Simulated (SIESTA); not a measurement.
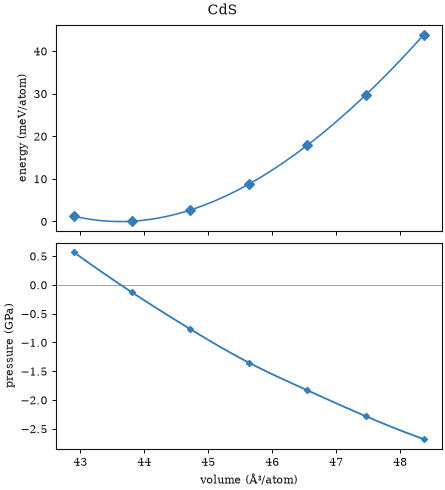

Calculation (SIESTA 5.4.2): DFT in numerical atomic orbitals with pseudopotentials, no spin polarisation; energies at scaled volumes of the given cell, shape and fractions fixed, counted from the fit's minimum, third-order Birch-Murnaghan fit. Level: PBEsol.

k mesh 7×7×5; occupations Fermi–Dirac; smearing width 0.05 eV; potentials PseudoDojo 0.4 standard, converted to PSML, two zetas on semicore shells; program settings basis DZP, mesh cutoff 800 Ry.

Cell as given: a = 4.261 Å, b = 4.261 Å, c = 5.804 Å, α = 90.00°, β = 90.00°, γ = 120.00°; 2 atoms.

Energy and pressure against volume for CdS, space group P3m1 (No. 156).

A third-order Birch–Murnaghan fit gives V0 = 43.62 Å³/atom, B0 = 33.1 GPa and B′ = 4.7. The energy is 1.29 meV/atom at volume 42.90 Å³/atom and 43.89 meV/atom at 48.37 Å³/atom; the lowest computed point is at volume 43.81 Å³/atom (0.09 meV/atom), and no other minimum shows. The pressure falls from 0.57 GPa at volume 42.90 Å³/atom to −2.68 GPa at 48.37 Å³/atom, and changes sign near 43.64 Å³/atom.

Note: mulliken charges mean little with such far-reaching orbitals; the atomic fractions, and in a volume scan the shape, are frozen while scaling, which makes layered, chain and framework solids too stiff.

Timing: the PBEsol equation of state behind this (2 atoms in its input) needed 1.8 min on one thread of Arm Neoverse V2. The host was shared, so the time is rough.
